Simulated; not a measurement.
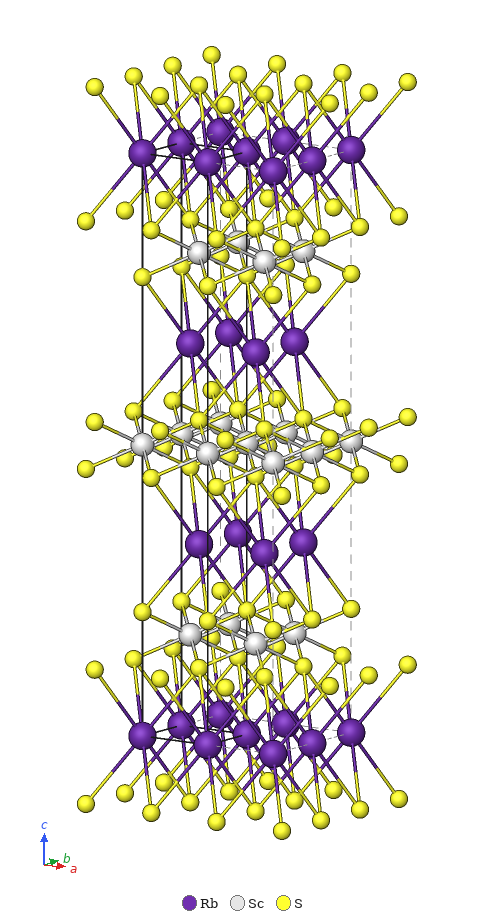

A ball-and-stick rendering, viewed slightly off an axis. The picture spans 2×2×1 cells, one conventional unit cell being drawn with solid lines. Some atoms of the next cells are drawn as well.

RbScS2, space group R-3m (No. 166), a = 3.81 Å, b = 3.81 Å, c = 21.15 Å, α = 90.00°, β = 90.00°, γ = 120.00°.

Method used: DFT PBEsol, scalar-relativistic, plane waves, PAW. It ran with 420 eV cutoff, k-points about 0.21 Å⁻¹ apart, Gaussian smearing of 0.02 eV, no spin polarisation.

Question: Metal or not?

Answer: A semiconductor at this level, with a gap of 1.90 eV on the k-mesh (the true edges may lie between mesh points, so the gap can be somewhat smaller).

Question: Is the cell compressed or stretched against its equilibrium volume?

Answer: The computed pressure is 14.0 GPa (compressed: it would expand). The stress isn't hydrostatic: its largest component is 15.4 GPa in size.

The cell started as a measured structure from the Crystallography Open Database. The cell was then strained or its atoms displaced on purpose. An electronic-structure calculation with the program was run on it.

At this level of theory the cell isn't at rest (compressed, at 14 GPa and force components up to 4.0 eV/Å), so its distances can differ from those at equilibrium, the more so the softer the solid.

The PBEsol single point behind this (4 atoms in its input) took 3.5 s of wall time on one thread (processor not recorded). The command was `dft run input.yaml --threads 1 --pin off --max-ram 1331MiB --backend cpu --events-out ev --progress --plain --runs-dir out`. The program was a development build.
